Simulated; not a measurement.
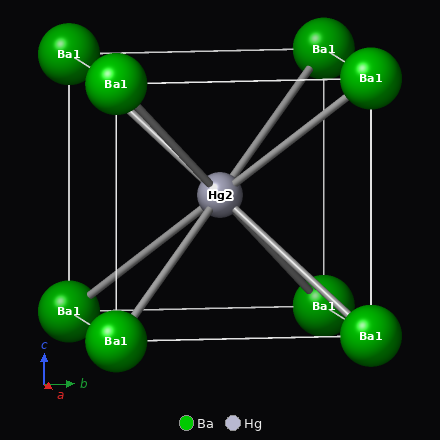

The system is BaHg (Pm-3m, No. 221; 2 atoms in the cell); the picture shows the reference structure. 
- The energy is mapped over volume and the cell's shape.
- First axis: volume per atom. Second axis: length along [111] over the lengths across it, relative to the cubic cell.
- Nothing is relaxed (symmetry fixes all fractional coordinates).
- The grid has 7 × 9 points. At 5 points there is no value (left out of the scan, as a rule where atoms come close).
- Points are written as (first, second).
- Energies: meV/atom, counted from the lowest grid point.
- The calculation used an electronic-structure code, DFT PBE, scalar-relativistic, plane waves, PAW. Settings: cutoff 420 eV, k-mesh 12×12×12, methfessel-paxton smearing 0.05 eV, no spin polarisation.

Its coordinates:

```xyz
2
Lattice="4.2047 0.0000 0.0000 0.0000 4.2047 0.0000 0.0000 0.0000 4.2047" Properties=species:S:1:pos:R:3 pbc="T T T"
Ba    0.0000    0.0000    0.0000
Hg    2.1023    2.1023    2.1023
```

Range: volume per atom from 32.71 to 41.63 Å³; length along [111] over the lengths across it, relative to the cubic cell from 0.452 to 2.211.

Q: Predict the map.

A: The lowest grid point is at (37.17 Å³, 1.000). It is the only kind of minimum in the scanned range. The highest grid point, (40.14 Å³, 0.452), lies 5037 meV/atom above the lowest.

| second ↓, first → | 32.71 | 34.20 | 35.68 | 37.17 | 38.66 | 40.14 | 41.63 |
| --- | --- | --- | --- | --- | --- | --- | --- |
| 2.211 | 415 | 332 | 269 | 221 | 186 | 161 | 145 |
| 1.813 | 418 | 336 | 272 | 223 | 187 | 161 | 145 |
| 1.487 | 310 | 246 | 199 | 166 | 144 | 131 | 126 |
| 1.219 | 143 | 102 | 77 | 63 | 58 | 61 | 70 |
| 1.000 | 47 | 19 | 4 | 0 | 4 | 15 | 31 |
| 0.820 | 212 | 167 | 137 | 119 | 110 | 110 | 116 |
| 0.672 | 927 | 812 | 720 | 647 | 591 | 547 | 513 |
| 0.551 | 2999 | 2681 | 2409 | 2177 | 1978 | 1809 | 1665 |
| 0.452 | – | – | – | – | – | 5037 | 4661 |

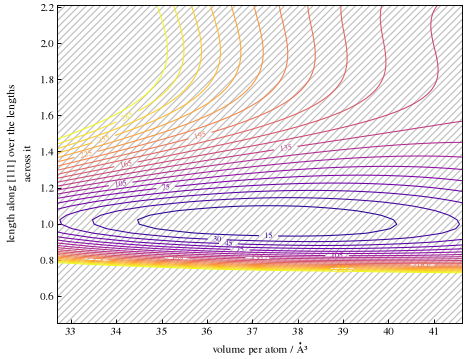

In the figure: contour lines labelled in meV/atom (none above 300), hatched blanks where no value was computed. Between grid points the surface is interpolated.

The whole map (58 points run) took 13 min on 1 thread of Arm Neoverse V2 (shared host).
